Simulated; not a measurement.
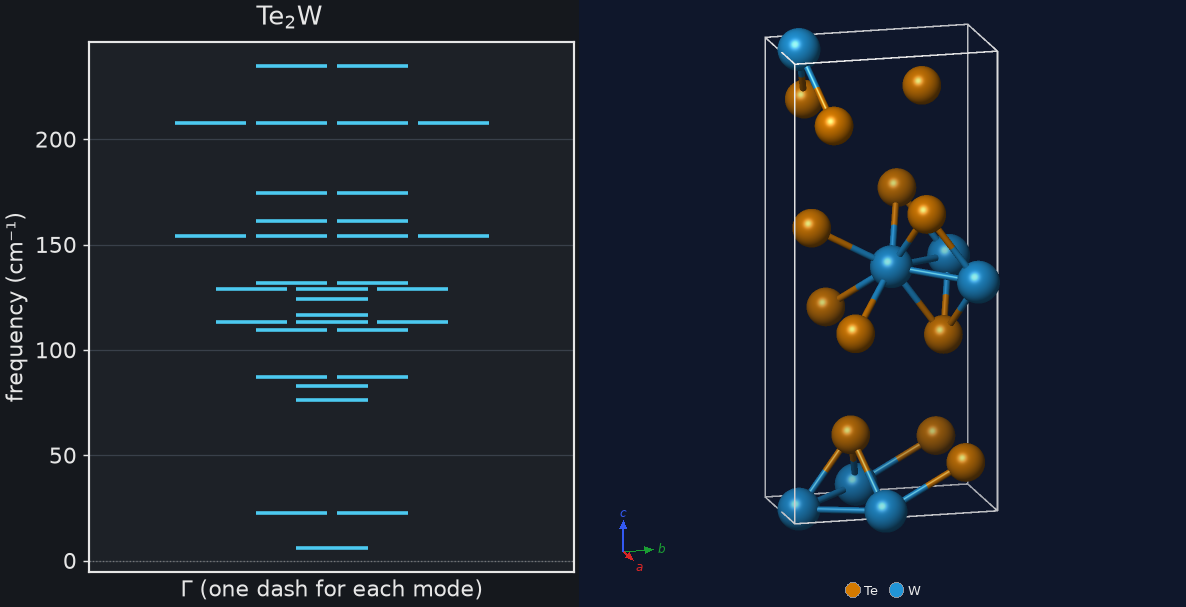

The plot gives the computed zone-centre optical phonon frequencies (the three acoustic modes are left out) for Te₂W, space group Pmn2_1 (No. 31). The conventional cell is drawn beside the plot.

The given structure:
```cif
data_structure
_symmetry_space_group_name_H-M 'P 1'
_symmetry_Int_Tables_number 1
_cell_length_a 3.4516
_cell_length_b 6.2661
_cell_length_c 14.1518
_cell_angle_alpha 90.000
_cell_angle_beta 90.000
_cell_angle_gamma 90.000
_cell_volume 306.08
loop_
_atom_site_label
_atom_site_type_symbol
_atom_site_fract_x
_atom_site_fract_y
_atom_site_fract_z
_atom_site_occupancy
Te1 Te 0.50000 0.70003 0.90497 1
Te2 Te 0.00000 0.29997 0.40497 1
Te3 Te 0.00000 0.65082 0.65473 1
Te4 Te 0.50000 0.34918 0.15473 1
Te5 Te 0.50000 0.15653 0.60967 1
Te6 Te 0.00000 0.84347 0.10967 1
Te7 Te 0.00000 0.19337 0.86007 1
Te8 Te 0.50000 0.80663 0.36007 1
W1 W 0.00000 0.44970 0.01463 1
W2 W 0.50000 0.55030 0.51463 1
W3 W 0.50000 0.09379 0.00014 1
W4 W 0.00000 0.90621 0.50014 1
```

Computed with an electronic-structure code: harmonic phonon frequencies at the zone centre with atoms at rest in the given cell, without the long-range term of polar modes, the three translations left out, imaginary frequencies are negative; plane waves with PAW datasets, Γ-centred k mesh. Level: PBEsol, no spin polarisation.

```csv
setting,value
wave cutoff,420 eV
k mesh,10×6×4
occupations,Fermi–Dirac
smearing width,0.15 eV
pressure,0 GPa
phonon method,linear response
```

**Is the structure dynamically stable by these modes?**

No frequency is imaginary, so the structure is stable to these displacements (zone-boundary modes weren't tested here).

**What is the highest frequency?**

The highest mode lies at 235.4 cm⁻¹.

Note: metal sensitive to the k mesh.

Time and hardware: the PBEsol phonon run behind this took 18 min on 4 threads of Intel Xeon 6975P-C (Granite Rapids), with a peak memory of 7.9 GiB. Launch command: `dft run input.yaml --threads 4 --pin off --max-ram 12288MiB --backend cpu --events-out ev --progress --plain --runs-dir out`. The host was shared, and the program was a development build.
